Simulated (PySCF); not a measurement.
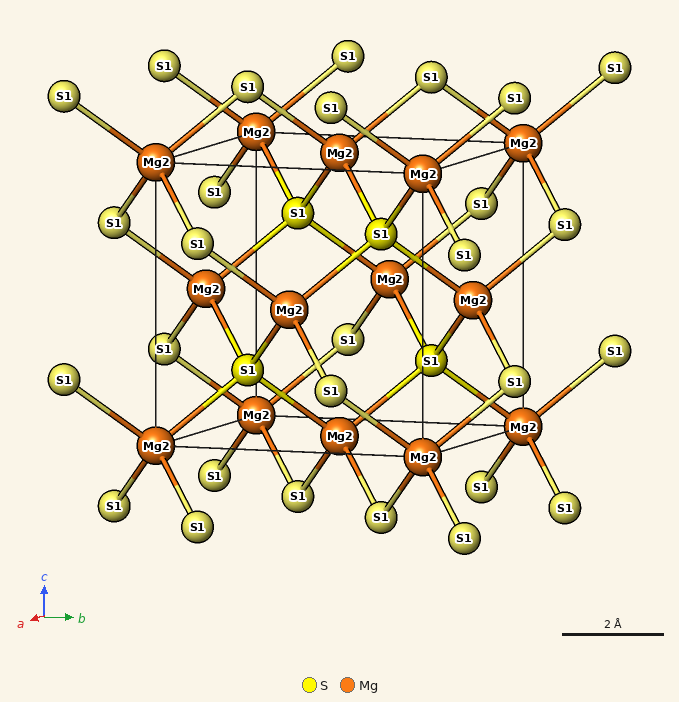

**Figure 1.** The structure as given in the input (ball-and-stick view of the cell 4 times as large as that of the calculation, set on its symmetry axes, seen slightly off an axis; neighbours outside the cell are drawn fainter; atoms are numbered from 1 in the order of the input). Near neighbours in the crystal (not all of them lie inside the picture): S has 4 Mg at 2.45 Å; Mg has 4 S at 2.45 Å.

## GW calculation, with input and output: MgS

The run: GW calculation of MgS (F-43m, 2 atoms in the cell). Method and program: Kohn-Sham DFT of a periodic cell in Gaussian orbitals, PBE0, gth-dzvp/gth-pbe, evGW, no spin polarisation (PySCF 2.14.0).

The structure derives from a Materials Project entry.

Input
```python
import json
import numpy as np
from pyscf.pbc import gto, scf, dft, df

cell = gto.Cell()
cell.basis = 'gth-dzvp'
cell.pseudo = 'gth-pbe'
cell.fromfile('POSCAR', format='poscar')
cell.ke_cutoff = 400  # hartree
cell.exp_to_discard = 0.02
cell.precision = 1e-08
cell.max_memory = 5040  # MB
cell.verbose = 4
cell.build()

res = {}
kpts = cell.make_kpts([2, 2, 2])
mf = dft.KRKS(cell, kpts, xc='pbe0', exxdiv='ewald')
mf = mf.rs_density_fit()
mf.with_df._cderi = 'cderi.h5'  # three-centre integrals saved by an earlier run on this cell, basis and mesh
mf.conv_tol = 1e-08
mf.max_cycle = 60

mf.kernel()
res.update(converged=bool(mf.converged), e_tot=mf.e_tot, nelec=cell.nelectron, nao=cell.nao, mesh=list(map(int, cell.mesh)), a=cell.lattice_vectors().tolist(), coords=cell.atom_coords().tolist(),
           mo_energy=[np.real(x).tolist() for x in mf.mo_energy], mo_occ=[np.real(x).tolist() for x in mf.mo_occ])
res.update(kpts=cell.get_scaled_kpts(kpts).tolist())
res['parts'] = {k: float(np.real(v)) for k, v in mf.scf_summary.items() if np.isscalar(v)}
json.dump(res, open('results.json', 'w'))
if not mf.converged:
    raise SystemExit('SCF not converged')

print('levels (eV)')
for i, kp in enumerate(res['kpts'][:40]):
    print('k %7.4f %7.4f %7.4f  ' % tuple(kp), ' '.join('%.3f' % (x * 27.211386) for x in res['mo_energy'][i][:13]))

# Mulliken populations
dm, s = np.asarray(mf.make_rdm1()), np.asarray(mf.get_ovlp())
sites = cell.aoslice_by_atom()[:, 2:]
tot = np.einsum('kij,kji->i', dm, s).real / len(kpts)
res['mulliken'] = [cell.atom_charge(i) - tot[a0:a1].sum() for i, (a0, a1) in enumerate(sites)]
print('Mulliken charges', np.round(res['mulliken'], 5))

from pyscf.pbc.gw.krevgw import KREVGW
gw = KREVGW(mf)
gw.fc = True
gw.conv_tol = 1e-3
gw.max_cycle = 25
gw.kernel()
res['post_converged'] = bool(gw.converged)
res['qp'] = np.asarray(gw.mo_energy).real.tolist()
res['done'] = True
json.dump(res, open('results.json', 'w'))
```

File POSCAR
```
MgS
1.0
    0.0000000000      2.8331200468      2.8331200468
    2.8331200468      0.0000000000      2.8331200468
    2.8331200468      2.8331200468      0.0000000000
S Mg
1 1
Direct
    0.2500000000      0.2500000000      0.2500000000
    0.0000000000      0.0000000000      0.0000000000
```

Run as:
```bash
OMP_NUM_THREADS=4 python -u run.py > log
```

What the program printed
```
Discarded 0 diffused primitive functions, 0 contracted functions

******** <class 'pyscf.pbc.dft.krks.KRKS'> ********
method = KRKS
initial guess = minao
damping factor = 0
level_shift factor = 0
DIIS = <class 'pyscf.scf.diis.CDIIS'>
diis_start_cycle = 1
diis_space = 8
diis_damp = 0
SCF conv_tol = 1e-08
SCF conv_tol_grad = None
SCF max_cycles = 60
direct_scf = True
direct_scf_tol = 1e-13

******** PBC SCF flags ********
N kpts = 8
Exchange divergence treatment (exxdiv) = ewald
    madelung (= occupied orbital energy shift) = 0.21409298624433665
    Total energy shift due to Ewald probe charge = -1/2 * Nelec*madelung = -1.71274388995
DF object = <pyscf.pbc.df.rsdf.RSGDF object>
XC functionals = pbe0
small_rho_cutoff = 0
radial grids:
    Treutler-Ahlrichs [JCP 102, 346 (1995); DOI:10.1063/1.469408] (M4) radial grids

becke partition: Becke, JCP 88, 2547 (1988); DOI:10.1063/1.454033
pruning grids: <function nwchem_prune>
grids dens level: 3
symmetrized grids: False
atomic radii adjust function: <function treutler_atomic_radii_adjust>
Set gradient conv threshold to 0.0001

******** <class 'pyscf.pbc.df.rsdf_builder._RSNucBuilder'> ********
mesh = [13 13 13] (2197 PWs)
ke_cutoff = 12.395799924872941
omega = 0.4450012008403508
exclude_d_aux = False
exclude_dd_block = True
j2c_eig_always = False
has_long_range = True
tot grids = 36651
cell vol = 306.917412  sum(weights) = 307.534833
nelec by numeric integration = 16.006636270787222
init E= -73.7923623761446
  HOMO = 0.0534129039635  LUMO = 0.193522232576  gap/eV = 3.81257
nelec by numeric integration = 16.001220179305935
cycle= 1 E= -73.5566209883454  delta_E= 0.236  |g|= 0.638  |ddm|= 7.49
  HOMO = 0.110432553897  LUMO = 0.282076596605  gap/eV = 4.67067
nelec by numeric integration = 16.001652035871295
cycle= 2 E= -73.5673132231138  delta_E= -0.0107  |g|= 0.422  |ddm|= 3.04
  HOMO = 0.0747595874077  LUMO = 0.269450868126  gap/eV = 5.29782
nelec by numeric integration = 16.00145373932312
cycle= 3 E= -73.5755777024385  delta_E= -0.00826  |g|= 0.0151  |ddm|= 1.16
  HOMO = 0.0757333947282  LUMO = 0.270132987296  gap/eV = 5.28988
nelec by numeric integration = 16.00146060647447
cycle= 4 E= -73.5755903390825  delta_E= -1.26e-05  |g|= 0.000416  |ddm|= 0.058
  HOMO = 0.0757408895846  LUMO = 0.270138562614  gap/eV = 5.28983
nelec by numeric integration = 16.001460750536648
cycle= 5 E= -73.5755903567882  delta_E= -1.77e-08  |g|= 3.92e-05  |ddm|= 0.00338
  HOMO = 0.0757413661466  LUMO = 0.270139585477  gap/eV = 5.28984
nelec by numeric integration = 16.001460783532373
cycle= 6 E= -73.5755903570048  delta_E= -2.17e-10  |g|= 1.73e-06  |ddm|= 0.000382
  HOMO = 0.0757412180829  LUMO = 0.270139509658  gap/eV = 5.28985
nelec by numeric integration = 16.001460785779535
Extra cycle  E= -73.5755903570052  delta_E= -3.69e-13  |g|= 5.26e-07  |ddm|= 1.48e-05
converged SCF energy = -73.5755903570052
levels (eV)
k  0.0000  0.0000  0.0000   -78.114 -42.696 -42.696 -42.696 -10.171 2.061 2.061 2.061 7.351 12.232 12.232 12.232 15.730
k -0.0000 -0.0000  0.5000   -78.118 -42.699 -42.697 -42.697 -9.401 -1.323 1.697 1.697 9.123 11.857 11.857 13.009 18.894
k  0.0000  0.5000 -0.0000   -78.118 -42.699 -42.697 -42.697 -9.401 -1.323 1.697 1.697 9.123 11.857 11.857 13.009 18.894
k  0.0000  0.5000  0.5000   -78.120 -42.699 -42.698 -42.698 -9.158 -1.041 0.961 0.961 7.681 9.861 16.222 16.615 16.615
k  0.5000  0.0000  0.0000   -78.118 -42.699 -42.697 -42.697 -9.401 -1.323 1.697 1.697 9.123 11.857 11.857 13.009 18.894
k  0.5000  0.0000  0.5000   -78.120 -42.699 -42.698 -42.698 -9.158 -1.041 0.961 0.961 7.681 9.861 16.222 16.615 16.615
k  0.5000  0.5000  0.0000   -78.120 -42.699 -42.698 -42.698 -9.158 -1.041 0.961 0.961 7.681 9.861 16.222 16.615 16.615
k  0.5000  0.5000  0.5000   -78.118 -42.699 -42.697 -42.697 -9.401 -1.323 1.697 1.697 9.123 11.856 11.856 13.009 18.894
Mulliken charges [-0.29301  0.29301]

******** <class 'pyscf.pbc.gw.krevgw.KREVGW'> ********
method = KREVGW
GW nocc = 8, nvir = 19, nkpts = 8
density-fitting for exchange = False
finite size corrections = True
grids for finite size corrections = False
broadening parameter = 5.000e-03
number of grids = 100
analytic continuation method = pade
imaginary frequency cutoff = 5.0
Pade points = 18
Pade step ratio = 0.667
max cycle = 25
density matrix convergence tolerance = 1.00e-03
DIIS space = 20
DIIS start cycle = 0
DIIS file = None

EVGW cycle= 1  |delta G|= 1.6080e-02
EVGW cycle= 2  |delta G|= 2.8499e-03
EVGW cycle= 3  |delta G|= 1.9327e-03
EVGW cycle= 4  |delta G|= 1.0493e-03
EVGW cycle= 5  |delta G|= 6.8177e-04
EVGW converged.
```

Summary

```tsv
quantity	value
outcome	converged
space group (tolerance 0.01 Å)	F-43m (216)
electrons treated	16
free energy	−2002.0938 eV
total energy	−2002.0938 eV
quasiparticle gap	6.28 eV
Fermi energy of the self-consistent step	2.061 eV
gap on the k-point mesh	5.29 eV
hardware	4 threads of AMD EPYC (Zen 3), 189 GiB of memory available, shared host
wall time	13 min (CPU time 18 min)
peak memory	0.67 GiB
```

Remarks

Points of doubt noted for this run: coarse mesh; mesh coarse for exact exchange; small mesh and basis. The k-point mesh may be coarse for a cell of this size, so the results may not be converged.
